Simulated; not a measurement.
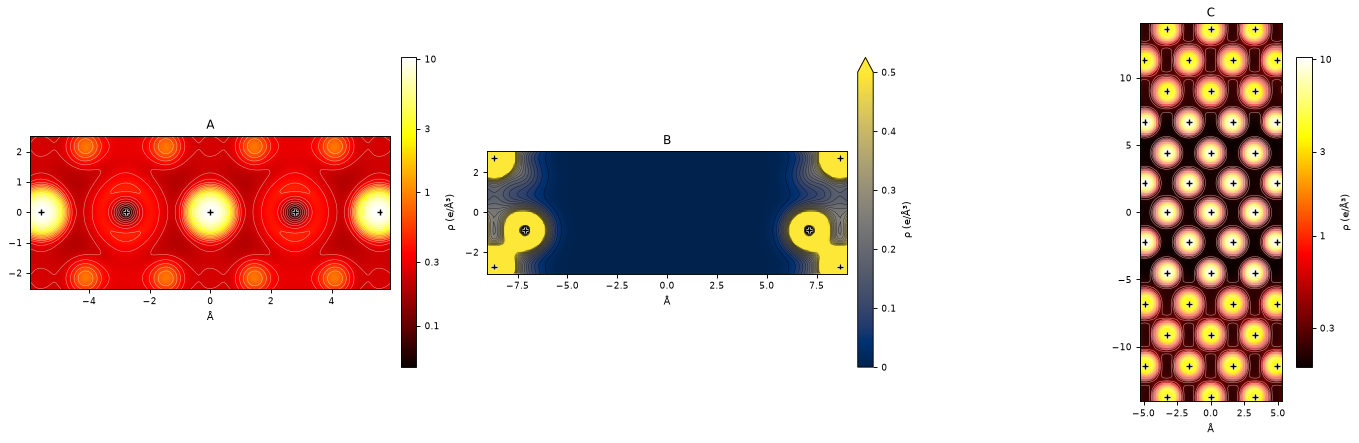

The valence electron density of 3 systems, each on a plane through atoms (crosses mark nuclei in the plane).

These are results of DFT PBEsol, scalar-relativistic, plane waves, PAW, not measurements.

System 1: TaTi (interface cell), the (100) plane of the calculation cell. Computed without spin polarisation.

```yaml
crystal:
  lattice:
    - [3.28052, 0.00000, 0.00113]
    - [0.00000, 3.28052, -0.00113]
    - [19.68966, -19.68966, 19.05945]
  atoms:
    - { symbol: Ta, position: [0.33098, 0.66902, 0.02820] }
    - { symbol: Ta, position: [0.32081, 0.67919, 0.11322] }
    - { symbol: Ta, position: [0.30260, 0.69740, 0.19957] }
    - { symbol: Ta, position: [0.28183, 0.71817, 0.28636] }
    - { symbol: Ta, position: [0.26362, 0.73638, 0.37271] }
    - { symbol: Ta, position: [0.25345, 0.74655, 0.45773] }
    - { symbol: Ti, position: [0.25290, 0.74710, 0.54118] }
    - { symbol: Ti, position: [0.24989, 0.75011, 0.62504] }
    - { symbol: Ti, position: [0.27395, 0.72605, 0.70436] }
    - { symbol: Ti, position: [0.31047, 0.68953, 0.78157] }
    - { symbol: Ti, position: [0.33454, 0.66546, 0.86089] }
    - { symbol: Ti, position: [0.33153, 0.66847, 0.94475] }
```

System 2: MoS$_{2}$, the (110) plane of the conventional cell. Space group P-6m2; a cell that goes back to a database of computed crystals (as listed there, or changed since), not necessarily the ambient phase; computed without spin polarisation.

```xyz
3
Lattice="3.1415 0.0000 0.0000 -1.5708 2.7206 0.0000 0.0000 0.0000 17.3373" Properties=species:S:1:pos:R:3 pbc="T T T"
Mo    0.0000    0.0000    0.0000
S     0.0000    1.8138    1.5581
S     0.0000    1.8138   15.7792
```

System 3: Ti$_{3}$Si, the (100) plane of the conventional cell. Space group P6₃/mmc; a structure from a database of computed crystals, not necessarily the ambient phase; changed on purpose from its base cell (strain -0.0250 x Voigt [0, 0, 1, 0, 0, 0], atoms carried along); computed pressure about 4 GPa in this cell; computed without spin polarisation.

### Match each panel to its system.

Panel A is system 3, Ti$_{3}$Si: the plane holds Ti and Si. Ti–Si (2.79 Å): ρ at the midpoint is about 0.24 e/Å³. Panel B is system 2, MoS$_{2}$: the plane holds Mo and S. Mo–S (2.39 Å): ρ is about 0.62 e/Å³ halfway. Panel C is system 1, TaTi: the plane holds Ta and Ti. Ti–Ti (2.75 Å): the density is about 0.21 e/Å³ at the midpoint.

Wall-clock times: PBEsol single point (8 atoms), 54 s on 2 threads; PBEsol cell relaxation (2 runs, 3 to 12 atoms), 41 s to 2.4 min each on 1 to 2 threads. They ran on various AMD EPYC, Arm Neoverse and Intel Xeon processors. Launch command of the longest: `dft run input.yaml --threads 2 --pin off --max-ram 5120MiB --backend cpu --events-out ev --progress --plain --runs-dir out`. The times give a sense of scale, and aren't a controlled comparison. The hosts were shared with other jobs. The program was a development build.
